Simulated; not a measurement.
The structure in question:

```cif
data_structure
_symmetry_space_group_name_H-M 'P 1'
_symmetry_Int_Tables_number 1
_cell_length_a 3.1542
_cell_length_b 3.1542
_cell_length_c 13.6399
_cell_angle_alpha 90.000
_cell_angle_beta 90.000
_cell_angle_gamma 120.000
_cell_volume 117.52
loop_
_atom_site_label
_atom_site_type_symbol
_atom_site_fract_x
_atom_site_fract_y
_atom_site_fract_z
_atom_site_occupancy
W1 W 0.66667 0.33333 0.77749 1
W2 W 0.33333 0.66667 0.22251 1
S1 S 0.66667 0.33333 0.10706 1
S2 S 0.33333 0.66667 0.66204 1
S3 S 0.66667 0.33333 0.33796 1
S4 S 0.33333 0.66667 0.89294 1
```

> Characterise the structure given above.

The compound is WS$_{2}$. The atoms follow space group P-3m1 (No. 164); the Bravais lattice is primitive hexagonal. In the cell are 2 W, 4 S, which makes 2 formula units. About every W there are six S in a trigonal prismatic arrangement at 2.41 Å. S is linked to three W in a trigonal pyramidal arrangement at 2.41 Å. Not all metal-metal contacts are counted. The bonds build WS2 layers parallel to (001).

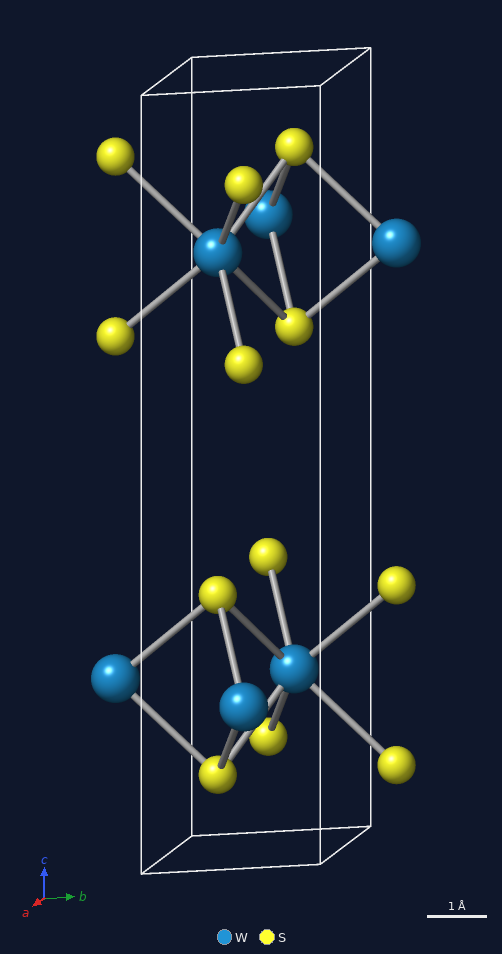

Crystal structure, ball-and-stick style, seen slightly off an axis. The conventional unit cell is outlined; an atom on or near a face, edge or corner is repeated at each equivalent position. The first bonded neighbours in the surrounding cells are also shown. Colours: tungsten blue, sulfur yellow.

The structure comes from a structure as deposited in the Crystallography Open Database. The cell was then strained or its atoms displaced on purpose. It was run through an electronic-structure code as a DFT input.

Cost: the PBE+D3(BJ) single point behind this (6 atoms in its input) needed 3.8 s (wall time) on 2 threads of Arm Neoverse V2, with a peak memory of 0.43 GiB. The command was `dft run input.yaml --threads 2 --pin off --max-ram 5120MiB --backend cpu --events-out ev --progress --plain --runs-dir out`. The host was shared with other jobs. The program was a development build.
